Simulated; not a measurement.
# W5H2CS10: geometry relaxation (part 4 of 4)

Continued. System: W5H2CS10 (slab, 18 atoms in the cell). Method: DFT PBE+D3(BJ), scalar-relativistic, plane waves, PAW, spin-polarised; cutoff 420 eV, 5×5×1 k-mesh, Gaussian smearing of 0.05 eV, collinear spins. The structure derives from an entry of the Crystallography Open Database. The input holds or restrains some coordinates. Forces given for the steps count only the free coordinates. It belongs to a series of runs on one base structure; here: CH2 put at a hollow S-S site.

Geometry of the input (Å; fractional positions):
```
5.4684  0.0000  0.0000
1.8228  6.0393  0.0000
0.0000  0.0000  25.9239
W  0.5007  0.9980  0.3279
S  0.7472  0.2583  0.3279
S  0.9208  0.7375  0.3279
W  0.0007  0.9980  0.3888
S  0.2472  0.2583  0.3888
S  0.4208  0.7375  0.3888
W  0.4914  0.9980  0.4502
S  0.7464  0.2535  0.4511
S  0.9175  0.7423  0.4511
W  0.0015  0.9980  0.5141
S  0.2369  0.2611  0.5111
S  0.4131  0.7328  0.5108
W  0.5321  0.9960  0.5661
S  0.7347  0.2606  0.5770
S  0.9149  0.7353  0.5774
C  0.8248  0.9980  0.6345
H  0.9974  0.9539  0.6581
H  0.6522  1.0420  0.6581
```

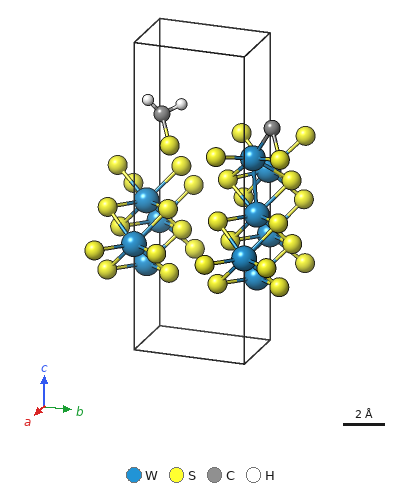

**Figure 1.** The geometry at step 13 of the log (ball-and-stick view of the cell of the calculation, with the vacuum cut short, seen slightly off an axis; bonded neighbours outside the cell are drawn too).

Trajectory as extended XYZ, continued:
```
18
Lattice="5.4684 0.0000 0.0000 1.8228 6.0393 0.0000 0.0000 0.0000 25.9239" Properties=species:S:1:pos:R:3:forces:R:3 step=9 energy=-61235.92691
W     4.5570    6.0274    8.5000    1.7526  -0.0169   2.4256
S     4.5570    1.5602    8.5000   -0.9898  -0.7149  -0.5351
S     6.3798    4.4542    8.5000   -0.9293   0.6915  -0.7206
W     1.8228    6.0274   10.0786    0.8540   0.0645  -0.3128
S     1.8228    1.5602   10.0786   -0.0341  -0.2460  -0.3059
S     3.6456    4.4542   10.0786   -0.1559   0.0576  -0.8023
W     4.5568    5.9951   11.6576   -0.1320  -0.0220   0.0306
S     4.5798    1.4991   11.7412    0.0185  -0.0127   0.0338
S     6.3987    4.4379   11.6405   -0.0634  -0.0258  -0.0498
W     1.8908    5.9138   13.2952    0.0283   0.2318   0.1254
S     1.8326    1.4990   13.2912   -0.0238  -0.1329   0.0392
S     3.6347    4.2873   13.1490   -0.1783   0.0009  -0.1201
W     4.6897    5.8338   14.5839    0.3152  -0.3307   0.0540
S     4.5807    1.4684   15.0419    0.1164  -0.1125  -0.1183
S     6.4063    4.2310   14.7172   -0.3263   0.2506   0.1639
C     5.6801    6.5813   16.3713   -0.5330   0.2970   0.3954
H     6.3436    5.8863   16.8987   -0.2048   0.1492   0.0090
H     5.0588    7.2321   17.0307    0.4856  -0.1285  -0.3117
18
Lattice="5.4684 0.0000 0.0000 1.8228 6.0393 0.0000 0.0000 0.0000 25.9239" Properties=species:S:1:pos:R:3:forces:R:3 step=10 energy=-61236.03358
W     4.5570    6.0274    8.5000    1.7421  -0.0200   2.4388
S     4.5570    1.5602    8.5000   -0.9781  -0.7236  -0.5212
S     6.3798    4.4542    8.5000   -0.9250   0.7070  -0.7195
W     1.8228    6.0274   10.0786    0.7437   0.0478  -0.2281
S     1.8228    1.5602   10.0786   -0.0606  -0.2282  -0.2615
S     3.6456    4.4542   10.0786   -0.2179   0.0299  -0.8477
W     4.5383    5.9919   11.6639   -0.0886  -0.0150   0.0622
S     4.5698    1.4933   11.7490   -0.0072  -0.0163  -0.0080
S     6.3833    4.4415   11.6413   -0.0371   0.0028  -0.0166
W     1.8725    5.9158   13.3139   -0.0835   0.0428   0.1129
S     1.8202    1.4769   13.3117    0.0135  -0.0007   0.0137
S     3.5955    4.2817   13.1384   -0.0158   0.0317   0.0066
W     4.6866    5.8036   14.5993    0.0239  -0.0216   0.0039
S     4.5783    1.4418   15.0320   -0.0643   0.0059   0.0955
S     6.3581    4.2434   14.7504    0.0639   0.0038   0.1994
C     5.5763    6.6657   16.4064   -0.3203   0.2855  -0.0696
H     6.1894    5.9595   16.9788   -0.1510   0.1824   0.0623
H     5.0361    7.4297   17.0105    0.3620  -0.3141  -0.3233
18
Lattice="5.4684 0.0000 0.0000 1.8228 6.0393 0.0000 0.0000 0.0000 25.9239" Properties=species:S:1:pos:R:3:forces:R:3 step=12 energy=-61236.14023
W     4.5570    6.0274    8.5000    1.7257  -0.0277   2.4349
S     4.5570    1.5602    8.5000   -0.9716  -0.7317  -0.5294
S     6.3798    4.4542    8.5000   -0.9199   0.7212  -0.6841
W     1.8228    6.0274   10.0786    0.6469   0.0367  -0.2033
S     1.8228    1.5602   10.0786   -0.1249  -0.1765  -0.2887
S     3.6456    4.4542   10.0786   -0.2611   0.0371  -0.7736
W     4.5119    6.0018   11.6732    0.0366  -0.0451   0.1323
S     4.5555    1.4952   11.7385   -0.0442  -0.0091   0.0326
S     6.3714    4.4623   11.6593   -0.0270   0.0040   0.0550
W     1.8541    5.9449   13.3423   -0.1024  -0.0579   0.1289
S     1.7958    1.5062   13.3122    0.0403  -0.0908   0.0113
S     3.5694    4.2977   13.1652    0.0295  -0.0050  -0.0673
W     4.6819    5.8256   14.5908    0.1809   0.0886  -0.0879
S     4.5536    1.5159   14.9939   -0.0531   0.1178  -0.0542
S     6.3854    4.3204   14.8844   -0.0627   0.1298  -0.0187
C     5.4061    6.8727   16.3444   -0.0310  -0.1290   0.2387
H     5.9407    6.2439   17.0757   -0.1324   0.1659  -0.1719
H     4.8641    7.7039   16.8185    0.0708  -0.0280  -0.1550
18
Lattice="5.4684 0.0000 0.0000 1.8228 6.0393 0.0000 0.0000 0.0000 25.9239" Properties=species:S:1:pos:R:3:forces:R:3 step=13 energy=-61236.17256
W     4.5570    6.0274    8.5000    1.7206  -0.0284   2.4218
S     4.5570    1.5602    8.5000   -0.9692  -0.7341  -0.5342
S     6.3798    4.4542    8.5000   -0.9135   0.7252  -0.6561
W     1.8228    6.0274   10.0786    0.6116   0.0411  -0.1635
S     1.8228    1.5602   10.0786   -0.1354  -0.1792  -0.3024
S     3.6456    4.4542   10.0786   -0.2549   0.0573  -0.7340
W     4.5092    6.0054   11.6771   -0.0485   0.0102   0.0039
S     4.5490    1.4996   11.7350    0.0082  -0.0009  -0.0097
S     6.3714    4.4713   11.6744    0.0022   0.0064   0.0208
W     1.8487    5.9648   13.3542   -0.0095  -0.0276  -0.0057
S     1.7900    1.5211   13.3022   -0.0120  -0.0075  -0.0484
S     3.5653    4.3101   13.1683    0.0156   0.0533   0.0192
W     4.6922    5.8531   14.5716    0.0208   0.0135   0.0909
S     4.5295    1.5811   14.9538    0.0184   0.0384   0.0187
S     6.3927    4.3772   14.9325    0.0095   0.0058   0.0152
C     5.3323    6.9826   16.2989    0.0201  -0.0928   0.2636
H     5.8399    6.3985   17.0879   -0.1244   0.1688  -0.2565
H     4.7776    7.8388   16.7088    0.0405  -0.0495  -0.1437
18
Lattice="5.4684 0.0000 0.0000 1.8228 6.0393 0.0000 0.0000 0.0000 25.9239" Properties=species:S:1:pos:R:3:forces:R:3 step=15 energy=-61236.19507
W     4.5570    6.0274    8.5000    1.7138  -0.0308   2.4093
S     4.5570    1.5602    8.5000   -0.9746  -0.7320  -0.5699
S     6.3798    4.4542    8.5000   -0.9071   0.7294  -0.6054
W     1.8228    6.0274   10.0786    0.5836   0.0683  -0.1815
S     1.8228    1.5602   10.0786   -0.1874  -0.1228  -0.4377
S     3.6456    4.4542   10.0786   -0.2489   0.0755  -0.6349
W     4.5006    6.0208   11.6759    0.0096   0.0440  -0.0268
S     4.5412    1.5196   11.7101    0.0070  -0.0139  -0.0028
S     6.3747    4.4963   11.7036   -0.0236   0.0044   0.0000
W     1.8419    6.0200   13.3639   -0.0101   0.0346  -0.0075
S     1.7817    1.5717   13.2583   -0.0112  -0.0128   0.0232
S     3.5596    4.3654   13.2007    0.0404  -0.0082   0.0366
W     4.7041    5.9333   14.5592    0.0261   0.0217   0.1099
S     4.5181    1.7064   14.8918   -0.0786  -0.0455   0.1379
S     6.4123    4.5018   15.0301   -0.0251  -0.0350  -0.0395
C     5.2030    7.2041   16.2140   -0.0044   0.1052   0.0767
H     5.6510    6.7132   17.0937   -0.0671   0.1135  -0.2001
H     4.6096    8.0982   16.4743    0.1574  -0.1956  -0.0877
18
Lattice="5.4684 0.0000 0.0000 1.8228 6.0393 0.0000 0.0000 0.0000 25.9239" Properties=species:S:1:pos:R:3:forces:R:3 step=16 energy=-61236.19877
W     4.5570    6.0274    8.5000    1.7161  -0.0296   2.4154
S     4.5570    1.5602    8.5000   -0.9738  -0.7320  -0.5651
S     6.3798    4.4542    8.5000   -0.9083   0.7288  -0.6099
W     1.8228    6.0274   10.0786    0.5954   0.0607  -0.1730
S     1.8228    1.5602   10.0786   -0.1799  -0.1227  -0.4211
S     3.6456    4.4542   10.0786   -0.2443   0.0845  -0.6249
W     4.5027    6.0209   11.6766    0.0017   0.0063   0.0155
S     4.5449    1.5169   11.7141    0.0002   0.0006  -0.0095
S     6.3745    4.4950   11.7022    0.0021  -0.0007  -0.0092
W     1.8464    6.0141   13.3640   -0.0051   0.0030  -0.0014
S     1.7871    1.5660   13.2680   -0.0191   0.0010  -0.0256
S     3.5678    4.3617   13.2044   -0.0113  -0.0004  -0.0105
W     4.7098    5.9277   14.5664    0.0171  -0.0111  -0.0239
S     4.5259    1.6975   14.8953   -0.0072  -0.0157   0.0192
S     6.4097    4.4782   15.0104   -0.0076   0.0320   0.0285
C     5.2105    7.2040   16.2088   -0.0068   0.0450   0.0835
H     5.6585    6.7255   17.0890   -0.0251   0.0251  -0.0606
H     4.6198    8.0966   16.4581    0.0558  -0.0747  -0.0276
18
Lattice="5.4684 0.0000 0.0000 1.8228 6.0393 0.0000 0.0000 0.0000 25.9239" Properties=species:S:1:pos:R:3:forces:R:3 step=18 energy=-61236.19929
W     4.5570    6.0274    8.5000    1.7150  -0.0300   2.4142
S     4.5570    1.5602    8.5000   -0.9744  -0.7316  -0.5684
S     6.3798    4.4542    8.5000   -0.9082   0.7293  -0.6086
W     1.8228    6.0274   10.0786    0.5935   0.0596  -0.1827
S     1.8228    1.5602   10.0786   -0.1849  -0.1164  -0.4322
S     3.6456    4.4542   10.0786   -0.2442   0.0865  -0.6215
W     4.5017    6.0221   11.6765    0.0014  -0.0022   0.0002
S     4.5435    1.5178   11.7114    0.0037   0.0063   0.0023
S     6.3736    4.4963   11.7025    0.0013  -0.0031   0.0009
W     1.8450    6.0173   13.3640    0.0021  -0.0016  -0.0271
S     1.7842    1.5694   13.2641   -0.0002  -0.0044  -0.0029
S     3.5655    4.3637   13.2040   -0.0012   0.0028   0.0043
W     4.7086    5.9315   14.5641    0.0169   0.0200   0.0049
S     4.5261    1.7030   14.8897   -0.0114  -0.0266   0.0209
S     6.4095    4.4870   15.0168   -0.0029   0.0085   0.0027
C     5.2253    7.2037   16.2093   -0.0130  -0.0004  -0.0075
H     5.6802    6.7209   17.0802    0.0044  -0.0075   0.0047
H     4.6347    8.0900   16.4672    0.0021   0.0111  -0.0043
```

Results in brief:

```csv
quantity,value
outcome,converged under the restraints of the input
electrons treated,136
free energy,−61236.1993 eV
"work function, top face",4.13 eV
"work function, bottom face",4.52 eV
Fermi energy,0.794 eV
gap on the k-point mesh,0.05 eV
net moment of the cell,0.00 μB
integrated absolute moment,0.00 μB
final volume,856.15 Å³
work function (upper face),4.13 eV
"largest force (length of the vector) at the end, held atoms and coordinates included",2.962 eV/Å
hardware,"4 threads of AMD EPYC (Zen 5), 32 GiB of memory available, shared host"
wall time,13 min (CPU time 50 min)
peak memory,3 GiB
```

The program warns: some starting moments were not kept; the exchange-correlation potential is rough where the density is thin. Spin–orbit coupling is left out, which matters for W.
